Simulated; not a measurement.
# Single-point calculation, with input and output: WO3 (part 1 of 2)

The run: single-point calculation of WO3 (slab, 16 atoms in the cell). Method and program: DFT PBE, scalar-relativistic, plane waves, PAW, no spin polarisation.

The structure derives from an entry of the Crystallography Open Database. It belongs to a series of runs on one base structure; here: (1 0 0) slab cut from the bulk. Figures and captions count atoms from 1; the log counts them from 0 in places.

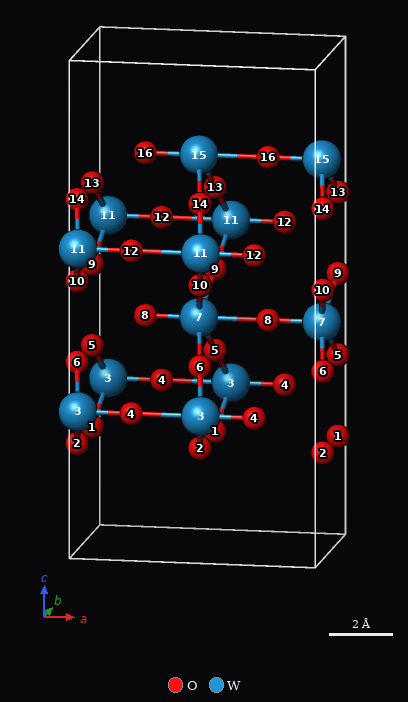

Fig. 1: The structure (ball-and-stick view of the 2 × 1 repeat of the cell, with the vacuum cut short, seen slightly off an axis; atoms are numbered from 1 in the order of the input). An atom can appear more than once, as a periodic image. Near neighbours in the periodic cell (some may lie outside the picture): O has 1 W at 1.91 Å; W has 6 O at 1.75 to 2.26 Å; O has 2 W at 1.75 to 2.26 Å; W has 4 O at 1.75 to 2.26 Å.

## The input
```yaml
crystal:
  lattice:
    - [4.0145958818, 0.0, 0.0]
    - [0.0, 5.3429800228, 0.0]
    - [0.0, 0.0, 24.35021504]
  atoms:
    - { symbol: O, position: [0.0, 0.75, 0.3080054935] }
    - { symbol: O, position: [0.0, 0.25, 0.3080054935] }
    - { symbol: W, position: [0.0686387773, 0.0, 0.3628610668] }
    - { symbol: O, position: [0.5049758087, 0.0, 0.3628610668] }
    - { symbol: O, position: [0.0, 0.75, 0.4177166401] }
    - { symbol: O, position: [0.0, 0.25, 0.4177166401] }
    - { symbol: W, position: [0.9313612227, 0.5, 0.4725722134] }
    - { symbol: O, position: [0.4950241913, 0.5, 0.4725722134] }
    - { symbol: O, position: [0.0, 0.75, 0.5274277866] }
    - { symbol: O, position: [0.0, 0.25, 0.5274277866] }
    - { symbol: W, position: [0.0686387773, 0.0, 0.5822833599] }
    - { symbol: O, position: [0.5049758087, 0.0, 0.5822833599] }
    - { symbol: O, position: [0.0, 0.75, 0.6371389332] }
    - { symbol: O, position: [0.0, 0.25, 0.6371389332] }
    - { symbol: W, position: [0.9313612227, 0.5, 0.6919945065] }
    - { symbol: O, position: [0.4950241913, 0.5, 0.6919945065] }
basis:
  ecutwfc: 420
kpoints:
  mp_grid: { grid: [7, 5, 1] }
hamiltonian:
  xc: pbe
scf:
  occupations: { method: gaussian, width: 0.05 }
output:
  forces: true
  eigenvalues: true
  write_density: true
  write_potential: true
  elf: true
  volumetric_format: npy
efield:
  axis: 3
  dipole_correction: true
  ramp_width: 0.04
```

Hardware: 4 threads of Arm Neoverse V2, 24 GiB of memory available, shared host.

Run as:
```bash
dft run input.yaml --threads 4 --pin off --max-ram 9216MiB --backend cpu --events-out ev --progress --plain --runs-dir out
```

## Output
```
Engine: dft, aarch64-unknown-linux-gnu
Pseudopotentials: kind: paw
Pseudopotential: O, paw, valence charge 6, recommended cutoff 420 eV (normal), O.paw
Pseudopotential: W, paw, valence charge 14, recommended cutoff 420 eV (normal), W.paw
Functional definition: PBE
  parameter kappa = 0.804
  parameter beta = 0.06672455060314922
  exchange = pbe_x(kappa = kappa, mu = beta*pi^2/3)
  correlation = pbe_c(beta = beta)
Crystal: 16 atoms, lattice volume = 522.310 Å³
Basis set: ecut = 420 eV, 10165 PW (Γ), exchange–correlation on 54×72×360 points (8 copies of the dense FFT grid, shifted against one another)
Bands: 80, of which v1, the nominal top of the filled ones, is band 64 counted from 1 (63 counted from 0)
Symmetry: 2 space group operations
Space group: Pm (ITA 6), of the structure as read, at distance tolerance 8.1e-5 Å
k-points: 12 of 35 (time reversal used)
Non-local potential: O, projectors of the file, l = 0: 2, l = 1: 2, l = 2: 1
Non-local potential: W, projectors of the file, l = 0: 3, l = 1: 2, l = 2: 2, l = 3: 1
PAW form: soft (Blöchl's): semilocal exchange-correlation on the pseudo side does not see the compensation charge
PAW one-centre angular grid: O, 110 points (default); XC on 64 Gauss nodes
PAW one-centre angular grid: W, 590 points (default); XC on 64 Gauss nodes
Initial density: superposition of atomic densities (neutral atoms: chi_scale 0, normalization atom), corrected by the library's trained network
Initial wavefunctions: pseudopotential atomic-orbital guess
Functional: x = pbe(κ = 0.804, μ = 0.2195149727645171), c = pbe(β = 0.06672455060314922)
SCF iter   1: F=—  HF=-48344.233163 eV  |F-HF|=—  |Δ(HF+E_count)|=         —  Δρ=2.23e-2  dr2=1.64e1  ethr=1.77e-3  p=0.668 e·Å  D=2.31e-1 V/Å  ΔV_dip=-5.63 eV  dr2_dipole=8.69e0  V_vac-E_F(+/−)=3.90/9.53 eV  ⟨swp⟩=7.2  Hψ=4030  notcnv=0  defer=41
efield: sawtooth ramp at fractional position 0.9800 (placed from the atoms, in the widest stretch of the axis that holds none; the zero of the levels goes with the place), width 0.0400; the density the first Hamiltonian is built on has a dipole p = 0.668 e·Å; the dipole correction subtracts the counter field D = 2.31e-1 V/Å, which shifts the + side's vacuum level by -5.63 eV against the − side's; the planar-averaged density in the ramp window peaks in size at 4.3e-5 e/Å³
preconditioner: auto → LDOS  [metal: Δε(μ)=0.029 eV  Ē_g=10.153 eV  σ=0.050 eV  W_gap=0.30  n_scr=96 (ndim 8)  ℏωp=15.9 eV  f_vac=0.566  D(μ)=11.08/eV (n_scr^D=62)  β→1.0]
SCF iter   2: F=—  HF=-48344.076916 eV  |F-HF|=—  |Δ(HF+E_count)|=   1.56e-1  Δρ=1.55e-2  dr2=4.41e0  ethr=1.77e-3  p=0.665 e·Å  D=2.30e-1 V/Å  ΔV_dip=-5.61 eV  dr2_dipole=1.69e0  V_vac-E_F(+/−)=3.63/9.23 eV  ⟨swp⟩=2.0  Hψ=1180  notcnv=0  defer=106
SCF iter   3: F=—  HF=-48343.970301 eV  |F-HF|=—  |Δ(HF+E_count)|=   1.07e-1  Δρ=6.63e-3  dr2=8.31e-1  ethr=1.77e-3  p=0.655 e·Å  D=2.27e-1 V/Å  ΔV_dip=-5.53 eV  dr2_dipole=3.05e-1  V_vac-E_F(+/−)=3.73/9.25 eV  ⟨swp⟩=1.9  Hψ=1101  notcnv=0  defer=93
SCF iter   4: F=—  HF=-48343.977269 eV  |F-HF|=—  |Δ(HF+E_count)|=   6.97e-3  Δρ=2.41e-3  dr2=4.35e-2  ethr=6.49e-4  p=0.650 e·Å  D=2.25e-1 V/Å  ΔV_dip=-5.49 eV  dr2_dipole=3.61e-3  V_vac-E_F(+/−)=3.78/9.27 eV  ⟨swp⟩=2.0  Hψ=975  notcnv=0  defer=106
SCF iter   5: F=—  HF=-48343.977240 eV  |F-HF|=—  |Δ(HF+E_count)|=   2.97e-5  Δρ=1.69e-3  dr2=2.79e-2  ethr=3.39e-5  p=0.650 e·Å  D=2.25e-1 V/Å  ΔV_dip=-5.48 eV  dr2_dipole=8.34e-3  V_vac-E_F(+/−)=3.78/9.26 eV  ⟨swp⟩=2.0  Hψ=1417  notcnv=0  defer=106
SCF iter   6: F=—  HF=-48343.977478 eV  |F-HF|=—  |Δ(HF+E_count)|=   2.38e-4  Δρ=1.19e-3  dr2=1.32e-2  ethr=2.18e-5  p=0.649 e·Å  D=2.25e-1 V/Å  ΔV_dip=-5.47 eV  dr2_dipole=3.70e-3  V_vac-E_F(+/−)=3.78/9.25 eV  ⟨swp⟩=2.0  Hψ=1276  notcnv=0  defer=106
SCF iter   7: F=—  HF=-48343.977196 eV  |F-HF|=—  |Δ(HF+E_count)|=   2.82e-4  Δρ=6.06e-4  dr2=3.31e-3  ethr=1.03e-5  p=0.648 e·Å  D=2.25e-1 V/Å  ΔV_dip=-5.47 eV  dr2_dipole=7.20e-4  V_vac-E_F(+/−)=3.78/9.24 eV  ⟨swp⟩=2.0  Hψ=1158  notcnv=0  defer=106
SCF iter   8: F=—  HF=-48343.977174 eV  |F-HF|=—  |Δ(HF+E_count)|=   2.19e-5  Δρ=2.55e-4  dr2=5.10e-4  ethr=2.59e-6  p=0.647 e·Å  D=2.24e-1 V/Å  ΔV_dip=-5.46 eV  dr2_dipole=1.98e-5  V_vac-E_F(+/−)=3.78/9.24 eV  ⟨swp⟩=1.3  Hψ=1117  notcnv=0  defer=106
SCF iter   9: F=—  HF=-48343.977268 eV  |F-HF|=—  |Δ(HF+E_count)|=   9.44e-5  Δρ=8.06e-5  dr2=4.33e-5  ethr=3.99e-7  p=0.647 e·Å  D=2.24e-1 V/Å  ΔV_dip=-5.46 eV  dr2_dipole=3.59e-6  V_vac-E_F(+/−)=3.78/9.24 eV  ⟨swp⟩=2.0  Hψ=1220  notcnv=0  defer=106
SCF iter  10: F=—  HF=-48343.976515 eV  |F-HF|=—  |Δ(HF+E_count)|=   7.53e-4  Δρ=4.38e-5  dr2=1.41e-5  ethr=3.38e-8  p=0.647 e·Å  D=2.24e-1 V/Å  ΔV_dip=-5.46 eV  dr2_dipole=1.60e-10  V_vac-E_F(+/−)=3.78/9.24 eV  ⟨swp⟩=2.0  Hψ=1597  notcnv=0  defer=106
SCF iter  11: F=—  HF=-48343.976522 eV  |F-HF|=—  |Δ(HF+E_count)|=   6.46e-6  Δρ=1.67e-5  dr2=2.20e-6  ethr=1.10e-8  p=0.647 e·Å  D=2.24e-1 V/Å  ΔV_dip=-5.46 eV  dr2_dipole=3.23e-8  V_vac-E_F(+/−)=3.78/9.24 eV  ⟨swp⟩=2.0  Hψ=1382  notcnv=0  defer=106
SCF iter  12: F=—  HF=-48343.976523 eV  |F-HF|=—  |Δ(HF+E_count)|=   1.06e-6  Δρ=1.00e-5  dr2=9.65e-7  ethr=1.72e-9  p=0.647 e·Å  D=2.24e-1 V/Å  ΔV_dip=-5.46 eV  dr2_dipole=1.07e-7  V_vac-E_F(+/−)=3.78/9.24 eV  ⟨swp⟩=2.0  Hψ=1318  notcnv=0  defer=106
SCF iter  13: F=—  HF=-48343.976524 eV  |F-HF|=—  |Δ(HF+E_count)|=   7.73e-7  Δρ=4.45e-6  dr2=2.26e-7  ethr=7.54e-10  p=0.647 e·Å  D=2.24e-1 V/Å  ΔV_dip=-5.46 eV  dr2_dipole=1.64e-8  V_vac-E_F(+/−)=3.78/9.24 eV  ⟨swp⟩=2.0  Hψ=1260  notcnv=0  defer=106
SCF iter  14: F=-48343.976524 eV  HF=-48343.976524 eV  |F-HF|=9.64e-8  |Δ(HF+E_count)|=   3.95e-7  Δρ=2.56e-6  dr2=7.05e-8  ethr=7.81e-11  p=0.647 e·Å  D=2.24e-1 V/Å  ΔV_dip=-5.46 eV  dr2_dipole=1.03e-8  V_vac-E_F(+/−)=3.78/9.24 eV  ⟨swp⟩=20.4  Hψ=8143  notcnv=0
SCF 1 converged in 14 iterations: F = -48343.976524 eV  dr2 = 7.05e-8
  greatest PAW one-centre occupation: 1.000 electrons in one spin orbital (limit 2), on the W atom at site 6 (counted from 0), in its partial waves of l = 0
```

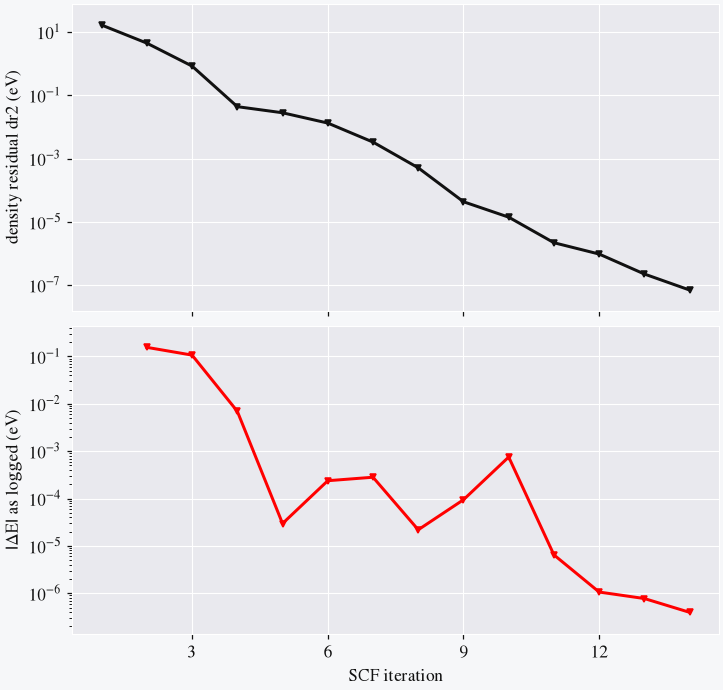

Fig. 2: Convergence of the self-consistent field: density residual dr2 and size of the energy change against the SCF iteration. The residual falls at every step.

```
WARN: The output density's exchange-correlation potential varies sharply where the density is thin. Do not read a vacuum level from v_tot or v_xc, or from such a field of the output density. On a cell that repeats whose density bears no net charge and no dipole along the vacuum's axis use v_es (v_loc + v_h of the components); under efield.dipole_correction with no amplitude use v_es + v_field, which holds any external_charges[].barrier, or the levels of the report's work_function block, which leave it out; under a non-zero efield.amplitude the vacuum is tilted and has no level; on a cell that repeats and bears such a dipole with no correction it is tilted too, and efield.dipole_correction with no amplitude gives each side of its ramp a level where efield: is served; in a cell that repeats whose density bears a net charge (total_charge, or a fill off its count) it is curved and has none; of a slab under crystal.periodic whose density bears no net charge use v_es, which has a level on each side, short of where the two are joined; of another it falls or rises all the way out and has none; of a slab beside external_charges read slab_vacuum_level instead, which it has where they leave it neutral. The grid or the basis barely resolves most such structure, and the values can differ between equally converged runs; as a rule a tighter scf.convergence.dr2_threshold does not remove it. Where the density itself ripples (under the LDA too) a higher basis.ecutwfc lessens it. The files hold the spikes' plane waves up to the density's cutoff. Files: v_tot_of_output_density and the like, and their columns of v_z.tsv (output.write_potential); v_xc_of_output_density and the like, and their columns of v_comp_z.tsv (output.write_potential_components). Measured: with its Gaussian average of σ = 0.25 Å subtracted twice, the exchange-correlation potential is over 0.1 eV at 319 of the grid points where the equally averaged density (valence and model cores) is under 1e-3 e/Å³, and 0.456 eV at the most among them, at an averaged density of 9.8e-4 e/Å³. The input density's (outcome.potential() and, of a run that writes arrays, v_tot and v_xc) is over 0.1 eV, so measured, at 648 points of its own thin density, 0.456 eV at the most. See output.write_potential in the manual, Limitations
SCF converged after 14 iterations
Free energy (F): -48343.976524 eV
Harris-Foulkes:  -48343.976524 eV  (|F-HF|=9.64e-8)
Internal energy: -48343.965617 eV  (E = F + TS)
E sigma→0 (E₀):  -48343.971071 eV
Entropy (-TS):   -0.010907 eV (-0.682 meV/atom)
Fermi energy:    -0.823401 eV
Dipole field:    D = 0.224026 V/Å  (p = 0.646644 e·Å, saw-weighted, corrected)
Work function:   Φ+ = 3.7833 eV   Φ− = 9.2384 eV
Levels:          The Fermi level and band energies are counted from a zero that moves with the ramp; work functions are not
--- Per-component energies (eV) ---
  E_band       = -2349.721945
  E_kinetic    = 3859.813387
  E_local      = -99920.008730  (includes V_loc(G=0)·N_el)
  E_nonlocal   = 572.413778
  E_hartree    = 48058.917794
  E_xc         = -1932.069058
  E_vxc        = -2055.564210  (∫ρ·V_xc dr)
  E_paw        = -36140.226496  (= ΣΔE_a)
  E_vpaw       = -919.612702  (= ΣTr[D̂ρ^β])
  E_aug_tail   = 0.028710  (compensation charges beyond the density's cutoff)
  E_efield     = 0.072433  (sawtooth field / dipole correction)
  E_vefield    = -4.643002  (∫n·V_field dr)
  E_ewald      = 37157.092566
  E_smearing   = -0.010907  (= −TS)
  E_closure    = 0.000000  (closes the sum)
  Σ components = -48343.976524   (vs F -48343.976524, Δ=0.00e0)
```

Timing: the PBE single point behind this (16 atoms in its input) took 22 s of wall time on 4 threads of Arm Neoverse V2. The machine was shared, and the program was a development build.
